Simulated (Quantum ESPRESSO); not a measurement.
# Ag (P6_3/mmc) in Quantum ESPRESSO: equation of state

Aim: energy against volume of Ag in PBEsol, for its equilibrium volume and stiffness.

All numbers are computed with Quantum ESPRESSO 7.5; they aren't measurements. Logs are shortened: lines on timing, memory, paths and dates and some standing lists are left out, and cuts for length are marked.

### 1 The crystal as given

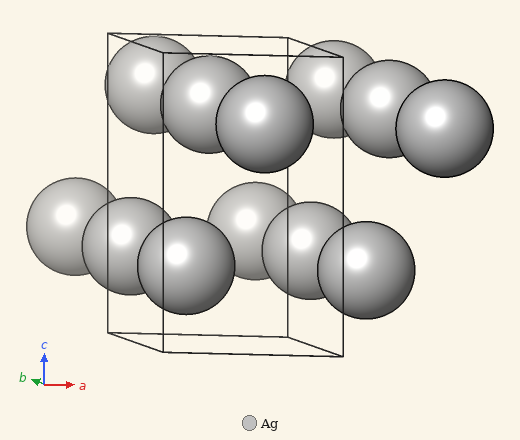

The structure, seen slightly off an axis (silver light grey).

This isn't the form of Ag at room conditions, which is fcc.

### 2 Single point, PBEsol, 16.74 Å³/atom

pw.in reads:

```
&CONTROL
  calculation = 'scf'
  prefix = 'pwscf'
  outdir = './tmp'
  pseudo_dir = './pseudo'
  tprnfor = .true.
  tstress = .true.
  disk_io = 'nowf'
/
&SYSTEM
  ibrav = 0
  nat = 2
  ntyp = 1
  ecutwfc = 56
  ecutrho = 448
  nbnd = 27
  occupations = 'smearing'
  smearing = 'fd'
  degauss = 0.00367493
/
&ELECTRONS
  conv_thr = 4d-10
  electron_maxstep = 120
  mixing_beta = 0.5
/
ATOMIC_SPECIES
Ag   107.8682 ag_pbesol_v1.4.uspp.F.UPF
CELL_PARAMETERS angstrom
   2.8701872985    0.0000000000    0.0000000000
  -1.4350936493    2.4856551142    0.0000000000
   0.0000000000    0.0000000000    4.6922174607
ATOMIC_POSITIONS crystal
Ag     0.6666666667    0.3333333333    0.7500000000
Ag     0.3333333333    0.6666666667    0.2500000000
K_POINTS automatic
10 10 6 0 0 0
```

Potentials or basis: GBRV 1.5 PBEsol.

Launch:

```
$ OMP_NUM_THREADS=1 mpirun -n 2 pw.x -nk 2 -in pw.in > pw.out
```

pw.out:

```text
This program is part of the open-source Quantum ESPRESSO suite
     for quantum simulation of materials; please cite
         "P. Giannozzi et al., J. Phys.:Condens. Matter 21 395502 (2009);
         "P. Giannozzi et al., J. Phys.:Condens. Matter 29 465901 (2017);
         "P. Giannozzi et al., J. Chem. Phys. 152 154105 (2020);
     in publications or presentations arising from this work. More details at

     Message from routine setup:
     using ibrav=0 with symmetry is DISCOURAGED, use correct ibrav instead

     K-points division:     npool     =       2
     Subspace diagonalization in iterative solution of the eigenvalue problem:
     a serial algorithm will be used

     G-vector sticks info
     --------------------
     sticks:   dense  smooth     PW     G-vecs:    dense   smooth      PW
     Sum         913     451    139                36071    12793    2177

     Using Slab Decomposition

     bravais-lattice index     =            0
     lattice parameter (alat)  =       5.4239  a.u.
     unit-cell volume          =     225.9050 (a.u.)^3
     number of atoms/cell      =            2
     number of atomic types    =            1
     number of electrons       =        38.00
     number of Kohn-Sham states=           27
     kinetic-energy cutoff     =      56.0000  Ry
     charge density cutoff     =     448.0000  Ry
     scf convergence threshold =      4.0E-10
     mixing beta               =       0.5000
     number of iterations used =            8  plain     mixing
     Exchange-correlation= SLA  PW   PSX  PSC
                           (   1   4  10   8   0   0   0)

     celldm(1)=   5.423868  celldm(2)=   0.000000  celldm(3)=   0.000000
     celldm(4)=   0.000000  celldm(5)=   0.000000  celldm(6)=   0.000000

     crystal axes: (cart. coord. in units of alat)
               a(1) = (   1.000000   0.000000   0.000000 )
               a(2) = (  -0.500000   0.866025   0.000000 )
               a(3) = (   0.000000   0.000000   1.634812 )

     reciprocal axes: (cart. coord. in units 2 pi/alat)
               b(1) = (  1.000000  0.577350 -0.000000 )
               b(2) = (  0.000000  1.154701  0.000000 )
               b(3) = (  0.000000 -0.000000  0.611691 )

     PseudoPot. # 1 for Ag read from file:
     ag_pbesol_v1.4.uspp.F.UPF
     Pseudo is Ultrasoft + core correction, Zval = 19.0
     Generated by new atomic code, or converted to UPF format
     Using radial grid of  887 points,  6 beta functions with:
                l(1) =   0
                l(2) =   0
                l(3) =   1
                l(4) =   1
                l(5) =   2
                l(6) =   2
     Q(r) pseudized with  6 coefficients,  rinner =    1.300   1.300   1.300
                                                       1.300   1.300

     atomic species   valence    mass     pseudopotential
     Ag               19.00   107.86820     Ag( 1.00)

     24 Sym. Ops., with inversion, found (12 have fractional translation)

   Cartesian axes

     site n.     atom                  positions (alat units)
         1        Ag     tau(   1) = (   0.5000000   0.2886751   1.2261092  )
         2        Ag     tau(   2) = (  -0.0000000   0.5773503   0.4087031  )

     number of k points=    56  Fermi-Dirac smearing, width (Ry)=  0.0037
                       cart. coord. in units 2pi/alat
        k(    1) = (   0.0000000   0.0000000   0.0000000), wk =   0.0033333
        k(    2) = (   0.0000000   0.0000000   0.1019485), wk =   0.0066667
        k(    3) = (   0.0000000   0.0000000   0.2038970), wk =   0.0066667
        k(    4) = (   0.0000000   0.0000000  -0.3058455), wk =   0.0033333
        k(    5) = (   0.0000000   0.1154701   0.0000000), wk =   0.0200000
        k(    6) = (   0.0000000   0.1154701   0.1019485), wk =   0.0400000
[... 48 lines left out ...]
        k(   55) = (   0.3000000   0.5196152   0.2038970), wk =   0.0400000
        k(   56) = (   0.3000000   0.5196152  -0.3058455), wk =   0.0200000

     Dense  grid:    36071 G-vectors     FFT dimensions: (  40,  40,  60)

     Smooth grid:    12793 G-vectors     FFT dimensions: (  25,  25,  48)

     Initial potential from superposition of free atoms

     starting charge      36.9999, renormalised to      38.0000
     Starting wfcs are   26 randomized atomic wfcs +    1 random wfcs

     Self-consistent Calculation

     iteration #  1     ecut=    56.00 Ry     beta= 0.50
     Davidson diagonalization with overlap
     ethr =  1.00E-02,  avg # of iterations =  4.8

     total energy              =    -590.26587929 Ry
     estimated scf accuracy    <       2.39181883 Ry

     iteration #  2     ecut=    56.00 Ry     beta= 0.50
     Davidson diagonalization with overlap
     ethr =  6.29E-03,  avg # of iterations =  2.0

     total energy              =    -591.02200554 Ry
     estimated scf accuracy    <       0.46588388 Ry

     iteration #  3     ecut=    56.00 Ry     beta= 0.50
     Davidson diagonalization with overlap
     ethr =  1.23E-03,  avg # of iterations =  2.1

     total energy              =    -591.10291927 Ry
     estimated scf accuracy    <       0.00270497 Ry

     iteration #  4     ecut=    56.00 Ry     beta= 0.50
     Davidson diagonalization with overlap
     ethr =  7.12E-06,  avg # of iterations =  3.3

     total energy              =    -591.10371639 Ry
     estimated scf accuracy    <       0.00058569 Ry

     iteration #  5     ecut=    56.00 Ry     beta= 0.50
     Davidson diagonalization with overlap
     ethr =  1.54E-06,  avg # of iterations =  2.1
[... 8 lines left out ...]
     total energy              =    -591.10386742 Ry
     estimated scf accuracy    <       0.00000093 Ry

     iteration #  7     ecut=    56.00 Ry     beta= 0.50
     Davidson diagonalization with overlap
     ethr =  2.46E-09,  avg # of iterations =  2.0

     total energy              =    -591.10386762 Ry
     estimated scf accuracy    <          3.3E-09 Ry

     iteration #  8     ecut=    56.00 Ry     beta= 0.50
     Davidson diagonalization with overlap
     ethr =  8.57E-12,  avg # of iterations =  2.0

     total energy              =    -591.10386762 Ry
     estimated scf accuracy    <          3.0E-09 Ry

     iteration #  9     ecut=    56.00 Ry     beta= 0.50
     Davidson diagonalization with overlap
     ethr =  7.79E-12,  avg # of iterations =  2.0

     End of self-consistent calculation

          k = 0.0000 0.0000 0.0000 (  1641 PWs)   bands (ev):

   -74.3058 -74.2867 -37.8886 -37.7347 -37.7347 -37.7120 -37.7082 -37.7082
     9.6187  11.1002  12.7795  12.8842  12.8842  13.1346  13.1346  13.5050
    13.5050  14.5634  14.5634  17.0751  21.2763  33.5316  35.5248  35.8344
    36.1776  36.1776  38.4642

          k = 0.0000 0.0000 0.1019 (  1617 PWs)   bands (ev):

   -74.3045 -74.2880 -37.8769 -37.7329 -37.7329 -37.7238 -37.7099 -37.7099
     9.8378  11.1429  12.7347  12.8306  12.8306  13.0757  13.0757  13.6499
    13.6499  14.5400  14.5400  15.9238  22.7970  33.2474  35.0311  35.3624
    36.2215  36.2215  38.2391

          k = 0.0000 0.0000 0.2039 (  1605 PWs)   bands (ev):

   -74.3010 -74.2915 -37.8447 -37.7563 -37.7280 -37.7280 -37.7148 -37.7148
    10.4306  11.2139  12.6804  12.7837  12.7837  12.9439  12.9439  13.9443
    13.9443  14.1883  14.4414  14.4414  25.6622  31.8637  33.9154  34.5223
    36.4454  36.4454  37.6455

          k = 0.0000 0.0000-0.3058 (  1594 PWs)   bands (ev):

   -74.2962 -74.2962 -37.8006 -37.8006 -37.7214 -37.7214 -37.7214 -37.7214
    11.0567  11.0567  12.8256  12.8256  12.8256  12.8256  12.9918  12.9918
    14.2354  14.2354  14.2354  14.2354  28.8688  28.8688  33.9239  33.9239
    36.9514  36.9514  36.9514

          k = 0.0000 0.1155 0.0000 (  1603 PWs)   bands (ev):
[... 90 lines left out ...]
          k = 0.0000 0.4619 0.1019 (  1594 PWs)   bands (ev):

   -74.2883 -74.2810 -37.8653 -37.8393 -37.8081 -37.7697 -37.7464 -37.7351
    11.2521  11.3740  12.0296  12.5445  12.9438  13.3087  14.1726  14.4772
    14.5510  14.7417  15.8282  20.4871  22.7384  25.3019  27.9713  29.2607
    31.2024  34.1768  34.9210

          k = 0.0000 0.4619 0.2039 (  1598 PWs)   bands (ev):

   -74.2867 -74.2825 -37.8722 -37.8550 -37.7825 -37.7624 -37.7493 -37.7424
    11.1788  11.4736  12.0002  12.1630  13.2305  13.6950  14.1142  14.5828
    14.6225  14.7002  16.0913  18.7037  23.1385  25.0668  29.2284  30.3047
    32.4797  33.6569  34.4225

          k = 0.0000 0.4619-0.3058 (  1592 PWs)   bands (ev):

   -74.2846 -74.2846 -37.8682 -37.8682 -37.7613 -37.7613 -37.7524 -37.7524
    11.3224  11.3224  11.9986  11.9986  13.6516  13.6516  14.2942  14.2942
    14.6414  14.6414  17.1503  17.1503  23.9854  23.9854  31.5001  31.5001
    31.8430  31.8430  34.6531

          k = 0.0000-0.5774 0.0000 (  1586 PWs)   bands (ev):

   -74.2866 -74.2803 -37.8692 -37.8440 -37.8132 -37.7762 -37.7552 -37.7350
    11.1839  11.5247  11.5459  12.7860  13.1157  13.3292  13.7728  14.7064
    14.7616  14.8515  17.6838  19.1904  24.5577  24.8087  27.1503  28.1304
    28.3913  33.7347  34.9975

          k = 0.0000-0.5774 0.1019 (  1588 PWs)   bands (ev):

   -74.2861 -74.2807 -37.8759 -37.8517 -37.8010 -37.7734 -37.7531 -37.7378
    11.1992  11.2486  11.9445  12.5410  12.8941  13.4157  14.3592  14.5653
    14.7501  14.8441  17.6558  19.1174  23.7599  23.8187  28.6460  28.7762
    29.0950  33.8738  34.9320

          k = 0.0000-0.5774 0.2039 (  1596 PWs)   bands (ev):

   -74.2850 -74.2818 -37.8827 -37.8673 -37.7789 -37.7659 -37.7526 -37.7454
    11.0946  11.3676  11.9639  12.0776  13.2018  13.8461  14.1591  14.7680
    14.7991  14.8237  17.7675  18.8381  22.6578  22.7554  29.8461  30.8191
    30.8963  33.2087  34.2472

          k = 0.0000-0.5774-0.3058 (  1600 PWs)   bands (ev):

   -74.2834 -74.2834 -37.8798 -37.8798 -37.7609 -37.7609 -37.7557 -37.7557
    11.2318  11.2318  11.9250  11.9250  13.6561  13.6561  14.5017  14.5017
    14.7957  14.7957  18.2861  18.2861  22.2913  22.2913  31.4032  31.4032
    31.9337  31.9337  34.7052

          k = 0.1000 0.1732 0.0000 (  1617 PWs)   bands (ev):

   -74.3011 -74.2845 -37.8730 -37.7681 -37.7543 -37.7376 -37.7189 -37.7170
    10.4190  11.5274  12.4388  12.9904  13.0228  13.1809  13.1913  13.3574
    13.6062  13.7455  14.6358  19.0856  21.4722  30.8263  30.9196  35.5357
    35.6851  35.9313  36.6936

          k = 0.1000 0.1732 0.1019 (  1611 PWs)   bands (ev):

   -74.3000 -74.2856 -37.8643 -37.7650 -37.7567 -37.7420 -37.7220 -37.7190
    10.6068  11.5962  12.4662  12.7765  12.8907  13.1264  13.3337  13.4398
    13.6435  13.7950  14.5979  17.6712  23.2946  30.9901  31.1324  34.4663
    34.6428  36.4103  36.6232

          k = 0.1000 0.1732 0.2039 (  1611 PWs)   bands (ev):

   -74.2969 -74.2886 -37.8406 -37.7762 -37.7564 -37.7419 -37.7297 -37.7245
    11.1125  11.7631  12.4727  12.5543  12.6126  13.1181  13.2092  13.3562
    13.9723  14.0672  14.4798  15.9820  26.2318  31.4505  31.7532  32.6791
    33.2270  34.1175  36.5333

          k = 0.1000 0.1732-0.3058 (  1592 PWs)   bands (ev):

   -74.2928 -74.2928 -37.8081 -37.8081 -37.7455 -37.7455 -37.7311 -37.7311
    11.6904  11.6904  12.3200  12.3200  12.8474  12.8474  13.2259  13.2259
    14.2206  14.2206  14.8259  14.8259  29.4581  29.4581  32.2046  32.2046
    32.7693  32.7693  36.9256
[... 176 lines left out ...]
          k = 0.3000 0.5196 0.1019 (  1595 PWs)   bands (ev):

   -74.2831 -74.2810 -37.8436 -37.8369 -37.8179 -37.7909 -37.7758 -37.7612
    11.6842  12.0322  12.1445  12.4369  12.8764  12.9569  13.5255  14.2990
    14.3497  14.6413  19.3760  21.6664  22.1483  24.4686  26.7724  26.9559
    29.4581  31.3588  31.5995

          k = 0.3000 0.5196 0.2039 (  1594 PWs)   bands (ev):

   -74.2827 -74.2814 -37.8511 -37.8492 -37.8203 -37.7990 -37.7573 -37.7491
    11.8102  11.9358  12.2510  12.3986  12.8332  13.0800  13.5070  13.8743
    14.4730  14.6946  19.9157  21.6263  22.9379  23.3907  25.2326  25.4450
    31.6940  33.5695  33.9365

          k = 0.3000 0.5196-0.3058 (  1582 PWs)   bands (ev):

   -74.2820 -74.2820 -37.8552 -37.8552 -37.8106 -37.8106 -37.7471 -37.7471
    11.8648  11.8648  12.3979  12.3979  12.9404  12.9404  13.5701  13.5701
    14.6386  14.6386  20.7619  20.7619  23.8380  23.8380  24.1734  24.1734
    33.8328  33.8328  36.3932

     the Fermi energy is    17.5863 ev

!    total energy              =    -591.10386762 Ry
     estimated scf accuracy    <          4.5E-11 Ry
     smearing contrib. (-TS)   =      -0.00044235 Ry
     internal energy E=F+TS    =    -591.10342528 Ry

     The total energy is F=E-TS. E is the sum of the following terms:
     one-electron contribution =    -243.94820806 Ry
     hartree contribution      =     141.64978205 Ry
     xc contribution           =     -57.42388124 Ry
     ewald contribution        =    -431.38111802 Ry

     convergence has been achieved in   9 iterations

     Forces acting on atoms (cartesian axes, Ry/au):

     atom    1 type  1   force =    -0.00000000   -0.00000000    0.00000000
     atom    2 type  1   force =     0.00000000   -0.00000000    0.00000000

     Total force =     0.000000     Total SCF correction =     0.000000

     Computing stress (Cartesian axis) and pressure

          total   stress  (Ry/bohr**3)                   (kbar)     P=       -3.45
  -0.00000860  -0.00000000   0.00000000           -1.26       -0.00        0.00
  -0.00000000  -0.00000860   0.00000000           -0.00       -1.26        0.00
   0.00000000   0.00000000  -0.00005320            0.00        0.00       -7.83

=------------------------------------------------------------------------------=
   JOB DONE.
=------------------------------------------------------------------------------=
```

It took 14 s on 2 MPI ranks of Arm Neoverse V2, shared host; peak memory 0.26 GiB.

What came out:

| Quantity | Value |
| --- | --- |
| Free energy | -8042.3778 eV |
| Pressure | -0.3 GPa |
| Band gap on the k mesh | none (metal or under the smearing width) |

(Continued in part 2 of 2.)
